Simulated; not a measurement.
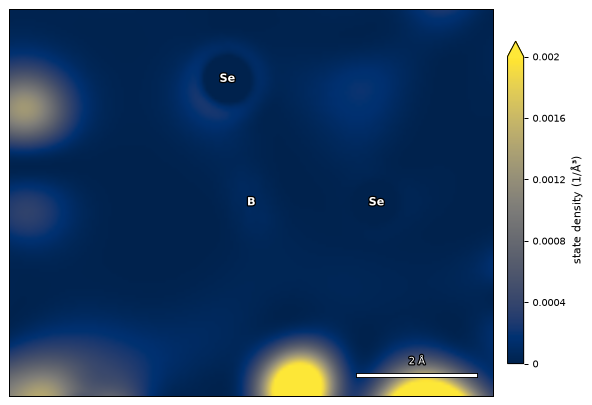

Figure 1: B on a selenium site in ZrSe3 (64-site supercell, relaxed). Density of the Kohn–Sham states between +0.35 and +0.46 eV from the Fermi level, scaled to one electron: a map on a plane through the defect site (centre) and two of its neighbours; periodic copies of the defect may show near the edges.

Host space group P2_1/m; k mesh 1×1×1 (Γ alone, too coarse to place levels well against the band edges), Gaussian smearing of 0.05 eV; spin-polarised. The B atom has relaxed 1.9 Å away from where it was put; distances are from its end position. The defect started at one place with small seeded moments; other sites and spin states weren't tried.

Theory: DFT PBE, scalar-relativistic, plane waves, PAW.

In a PAW calculation such maps are meaningful between the atoms, not at the nuclei.

> Describe this state.

The summed density of these states is spread like a band state of the host: under 10 % of it stands above the even share that like atoms far from the site hold, and under 10 % lies on the four atoms within 2.2 Å of the site, out of 64.
Shares are sums over atomic cells sized by the Bader volumes.
Projected on a minimal set of atomic orbitals, a measure other than the cells, its character is Se 4p (85 %).
The window holds 4 spin-orbitals, empty.
The perfect supercell's gap on this k mesh is 0.4 eV (semilocal functionals narrow gaps, and a coarse mesh can miss the band edges).

Run times: 3.8 min (state densities), 13 s (perfect supercell) and 5.8 min (neutral defect), on 8 threads of Arm Neoverse V1, with other jobs on the host.
